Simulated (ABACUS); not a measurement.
## Electronic-structure run of LiH (part 2 of 2)

The same run, continued: LiH (Fm-3m, 2 atoms in the cell); Kohn-Sham DFT of a periodic cell, PBEsol, SPMS ONCV 1.0 PBE, no spin polarisation (ABACUS 3.10.1); cutoff 1006.82 eV, 9×9×9 k-mesh, fermi-dirac of 0.05 eV. The structure derives from an entry of the Crystallography Open Database.

Geometry of the input (Å; fractional positions):
```
0.0000  2.0368  2.0368
2.0368  0.0000  2.0368
2.0368  2.0368  0.0000
Li 0.0000  0.0000  0.0000
H  0.5000  0.5000  0.5000
```

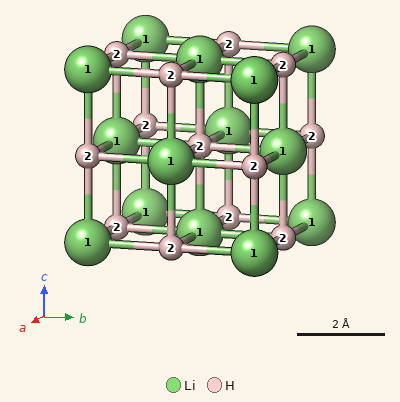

Fig. 1: The structure as given in the input (ball-and-stick view of the cell 4 times as large as that of the calculation, set on its symmetry axes, seen slightly off an axis; atoms are numbered from 1 in the order of the input). An atom can appear more than once, as a periodic image.

### Log, continued
```
           k-point number in this process = 9
       minimum distributed K point number = 8
[... stars of the k points ...]

[... K-POINTS CARTESIAN COORDINATES: 9 rows ...]

[... K-POINTS DIRECT COORDINATES: 9 rows ...]

 SETUP PLANE WAVES FOR WAVE FUNCTIONS
     energy cutoff for wavefunc (unit:Ry) = 74
              fft grid for wave functions = [ 30, 30, 30 ]
                    number of plane waves = 1459
                         number of sticks = 163

 PARALLEL PW FOR WAVE FUNCTIONS
     PROC   COLUMNS(POT)             PW
        1            163           1459
 --------------- sum -------------------
        1            163           1459

 SETUP NONLOCAL PSEUDOPOTENTIALS IN PLANE WAVE BASIS
 Li non-local projectors:
 projector 1 L=0
 projector 2 L=0
 projector 3 L=1
 projector 4 L=1
 H non-local projectors:
 projector 1 L=0
 projector 2 L=0
 projector 3 L=1
      TOTAL NUMBER OF NONLOCAL PROJECTORS = 13

 Init Non-Local PseudoPotential table :
 Init Non-Local-Pseudopotential done.

                                     npwx = 1247

 Make real space PAO into reciprocal space.
       max mesh points in Pseudopotential = 701
     dq(describe PAO in reciprocal space) = 0.01
                                    max q = 1037

 number of pseudo atomic orbitals for Li is 2
WARNING: norm of atomic wavefunction # 2 of atomic type Li is 0.972901, renormalized

 number of pseudo atomic orbitals for H is 1
WARNING: norm of atomic wavefunction # 1 of atomic type H is 0.999722, renormalized

 -------------------------------------------
 SELF-CONSISTENT
 -------------------------------------------
                                 init_chg = atomic

 PW ALGORITHM --------------- ION=   1  ELEC=   1--------------------------------

 Density error is 0.0531418789013
                          Error Threshold = 0.01
----------------------------------------------------------
     Energy           Rydberg                 eV
----------------------------------------------------------
 E_KohnSham     -15.2798588513       -207.8931450128
 E_Harris       -15.5080342789       -210.9976309724
 E_Fermi        0.0698380211         0.9501950241
----------------------------------------------------------

 PW ALGORITHM --------------- ION=   1  ELEC=   2--------------------------------

 Density error is 0.00120267188924
                          Error Threshold = 0.00132854697253
----------------------------------------------------------
     Energy           Rydberg                 eV
----------------------------------------------------------
 E_KohnSham     -15.2838489645       -207.9474332880
 E_Harris       -15.3282272698       -208.5512311079
 E_Fermi        0.1139166963         1.5499161669
----------------------------------------------------------

 PW ALGORITHM --------------- ION=   1  ELEC=   3--------------------------------

 Density error is 3.96547417901e-05
                          Error Threshold = 3.0066797231e-05
----------------------------------------------------------
     Energy           Rydberg                 eV
----------------------------------------------------------
 E_KohnSham     -15.2839909158       -207.9493646344
 E_Harris       -15.2905336528       -208.0383831391
 E_Fermi        0.1495670377         2.0349639461
----------------------------------------------------------

 PW ALGORITHM --------------- ION=   1  ELEC=   4--------------------------------

 Density error is 1.24872297905e-07
                          Error Threshold = 9.91368544752e-07
----------------------------------------------------------
     Energy           Rydberg                 eV
----------------------------------------------------------
 E_KohnSham     -15.2839928267       -207.9493906349
 E_Harris       -15.2839913821       -207.9493709790
 E_Fermi        0.1478745948         2.0119370786
----------------------------------------------------------

 PW ALGORITHM --------------- ION=   1  ELEC=   5--------------------------------

 Density error is 4.60432421137e-09
                          Error Threshold = 3.12180744763e-09
----------------------------------------------------------
     Energy           Rydberg                 eV
----------------------------------------------------------
 E_KohnSham     -15.2839928622       -207.9493911168
 E_KS(sigma->0) -15.2839928622       -207.9493911168
 E_Harris       -15.2838948310       -207.9480573340
 E_band         -6.6358125533        -90.2848615847
 E_one_elec     -7.6180114043        -103.6483625280
 E_Hartree      2.9896999348         40.6769544242
 E_xc           -3.8502275858        -52.3850337643
 E_Ewald        -6.8054538068        -92.5929492487
 E_entropy(-TS) -0.0000000000        -0.0000000000
 E_descf        0.0000000000         0.0000000000
 E_exx          0.0000000000         0.0000000000
 E_Fermi        0.1478832267         2.0120545215
----------------------------------------------------------

 charge density convergence is achieved
 final etot is -207.94939112 eV
 EFERMI = 2.0120545215 eV

 STATE ENERGY(eV) AND OCCUPATIONS    NSPIN == 1
 1/9 kpoint (Cartesian) = 0.0000 0.0000 0.0000 (1243 pws)
       1       -43.3810     0.00274348
       2       -4.86551     0.00274348
       3        15.9815        0.00000
       4        17.8493        0.00000
       5        17.8493        0.00000
       6        17.8493        0.00000
       7        22.2792        0.00000
       8        22.2792        0.00000
       9        22.2792        0.00000
      10        23.6886        0.00000
      11        28.3144        0.00000
      12        28.3144        0.00000

 2/9 kpoint (Cartesian) = 0.027277 0.027277 0.027277 (1239 pws)
       1       -43.3762      0.0219479
       2       -4.64974      0.0219479
       3        14.2624        0.00000
       4        16.6668        0.00000
       5        17.3867        0.00000
       6        17.3867        0.00000
       7        21.7844        0.00000
       8        23.2672        0.00000
       9        23.2672        0.00000
      10        25.7380        0.00000
      11        25.7380        0.00000
      12        27.4292        0.00000

 3/9 kpoint (Cartesian) = 0.054553 0.054553 0.054553 (1233 pws)
       1       -43.3643      0.0219479
       2       -4.02229      0.0219479
       3        10.6822    1.07984e-77
       4        15.3175        0.00000
       5        16.7238        0.00000
       6        16.7238        0.00000
       7        22.4980        0.00000
       8        22.4980        0.00000
       9        22.8709        0.00000
      10        26.2487        0.00000
      11        26.2487        0.00000
      12        30.9633        0.00000

 4/9 kpoint (Cartesian) = 0.081830 0.081830 0.081830 (1236 pws)
       1       -43.3506      0.0219479
       2       -3.08466      0.0219479
       3        7.44716    1.35730e-49
       4        14.2946        0.00000
       5        16.4100        0.00000
       6        16.4100        0.00000
       7        20.3975        0.00000
       8        20.3975        0.00000
       9        24.6726        0.00000
      10        29.6730        0.00000
      11        29.6730        0.00000
      12        32.9450        0.00000

 5/9 kpoint (Cartesian) = 0.10911 0.10911 0.10911 (1212 pws)
       1       -43.3417      0.0219479
       2       -2.21177      0.0219479
       3        5.37999    1.22418e-31
       4        13.7450        0.00000
       5        16.4382        0.00000
       6        16.4382        0.00000
       7        19.1142        0.00000
       8        19.1142        0.00000
       9        26.5238        0.00000
      10        32.3475        0.00000
      11        33.8876        0.00000
      12        33.8876        0.00000

 6/9 kpoint (Cartesian) = 0.0000 0.0000 0.054553 (1247 pws)
       1       -43.3747      0.0164609
       2       -4.57403      0.0164609
       3        14.5324        0.00000
       4        15.9713        0.00000
       5        15.9713        0.00000
       6        18.6465        0.00000
       7        19.3416        0.00000
       8        24.5703        0.00000
       9        24.8975        0.00000
      10        24.8975        0.00000
      11        27.5210        0.00000
      12        28.8861        0.00000

[... levels at 3 further k points ...]

------------------------------------------------------------------------------------------
 TOTAL-FORCE (eV/Angstrom)
------------------------------------------------------------------------------------------
                       Li1         0.0000000000         0.0000000000         0.0000000000
                        H1         0.0000000000         0.0000000000         0.0000000000
------------------------------------------------------------------------------------------

----------------------------------------------------------------
 TOTAL-STRESS (KBAR)
----------------------------------------------------------------
       -20.6502157256         0.0000000000         0.0000000000
         0.0000000000       -20.6502157256        -0.0000000000
         0.0000000000        -0.0000000000       -20.6502157256
----------------------------------------------------------------
 TOTAL-PRESSURE: -20.650216 KBAR

 --------------------------------------------
 !FINAL_ETOT_IS -207.9493911168361819 eV
 --------------------------------------------
```

### Standard output
```
ABACUS v3.10.1

               Atomic-orbital Based Ab-initio Computation at UStc

 dft_functional readin is: pbesol
 dft_functional in pseudopot file is: PBE
 Please make sure this is what you need
 dft_functional readin is: pbesol
 dft_functional in pseudopot file is: PBE
 Please make sure this is what you need

%%%%%%%%%%%%%%%%%%%%%%%%%%%%%%%%%%%%%%%%%%%%%%%%%%%%%%%%%%%%%%%%%%%%%%%%%%%%%%%%%%%%%%%%%%%%%%%%%%%%%%%%%
 Warning: the number of valence electrons in pseudopotential > 1 for Li: [He] 2s1
 Pseudopotentials with additional electrons can yield (more) accurate outcomes, but may be less efficient.
 If you're confident that your chosen pseudopotential is appropriate, you can safely ignore this warning.
%%%%%%%%%%%%%%%%%%%%%%%%%%%%%%%%%%%%%%%%%%%%%%%%%%%%%%%%%%%%%%%%%%%%%%%%%%%%%%%%%%%%%%%%%%%%%%%%%%%%%%%%%

 UNIFORM GRID DIM        : 30 * 30 * 30
 UNIFORM GRID DIM(BIG)   : 30 * 30 * 30
 ---------------------------------------------------------
 Self-consistent calculations for electrons
 ---------------------------------------------------------
 SPIN    KPOINTS         PROCESSORS  THREADS
 1       35              4           4
 ---------------------------------------------------------
 Use plane wave basis
 ---------------------------------------------------------
 ELEMENT NATOM       XC
 Li      1
 H       1
 ---------------------------------------------------------
 Initial plane wave basis and FFT box
 ---------------------------------------------------------
 -------------------------------------------
 SELF-CONSISTENT :
 -------------------------------------------
 START CHARGE      : atomic
 ITER       ETOT/eV          EDIFF/eV         DRHO
 DA1     -2.07893145e+02   0.00000000e+00   5.3142e-02
 DA2     -2.07947433e+02  -5.42882752e-02   1.2027e-03
 DA3     -2.07949365e+02  -1.93134643e-03   3.9655e-05
 DA4     -2.07949391e+02  -2.60004460e-05   1.2487e-07
 DA5     -2.07949391e+02  -4.81948569e-07   4.6043e-09
----------------------------------------------------------------
 TOTAL-STRESS (KBAR)
----------------------------------------------------------------
       -20.6502157256         0.0000000000         0.0000000000
         0.0000000000       -20.6502157256        -0.0000000000
         0.0000000000        -0.0000000000       -20.6502157256
----------------------------------------------------------------
 TOTAL-PRESSURE: -20.650216 KBAR
```

### Summary

```csv
quantity,value
outcome,converged
space group (tolerance 0.01 Å),Fm-3m (225)
electrons treated,4
free energy,−207.9494 eV
Fermi energy,2.012 eV
gap on the k-point mesh,3.09 eV
pressure,−2.07 GPa
largest force (length of the vector),under 0.001 eV/Å
```

Hardware used: 4 MPI ranks of Intel Xeon 6975P-C (Granite Rapids). The host was shared with other jobs.
